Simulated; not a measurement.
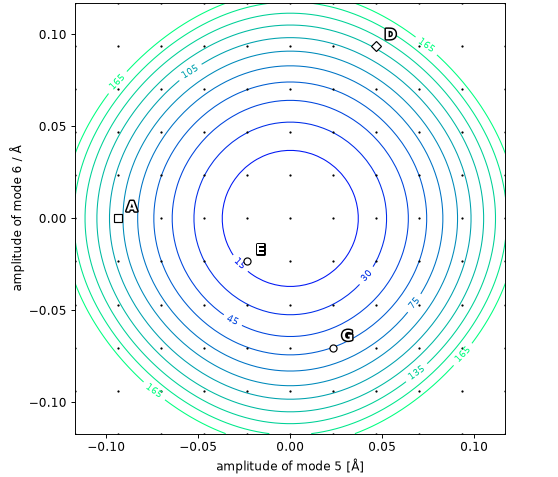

Li2O (Fm-3m, No. 225; 3 atoms in the cell). The energy is mapped over two normal modes frozen in (zone-centre modes of the 3-atom cell of this scan). Coordinates scanned: (1) amplitude of mode 5 (479 cm⁻¹), largest displacement; (2) amplitude of mode 6 (479 cm⁻¹), largest displacement. Nothing is relaxed (the cell and all other modes fixed). Grid: 11 × 11 points; 21 points were computed and 100 follow by symmetry. Points are written as (first, second). All energies are given in meV per cell relative to the lowest grid point. Theory: DFT LDA, scalar-relativistic, plane waves, PAW. Settings: cutoff 520 eV, k-mesh 10×10×10, gaussian smearing 0.05 eV, no spin polarisation.

The picture shows contour lines labelled in meV (none above 165), dots at the grid points, lettered points. Between grid points the surface is interpolated.

**Is D the lowest point of the computed grid?**

No. D lies 123 meV above the lowest grid point, which is at (0.000 Å, 0.000 Å).

**What kind of point is each of A, D, E, G: minimum, saddle, maximum or slope?**

A: on a slope; D: on a slope; E: on a slope; G: on a slope. (In these two coordinates alone; a stationary point may lie a little off the grid point.)

Timing: the run behind this (3 atoms in its input) took 3.2 min on one thread of Arm Neoverse N1. Command: `dft run input.yaml --threads 1 --pin off --max-ram 2048MiB --backend cpu --events-out ev --progress --plain --runs-dir out`. The host was shared, and the program was a development build.
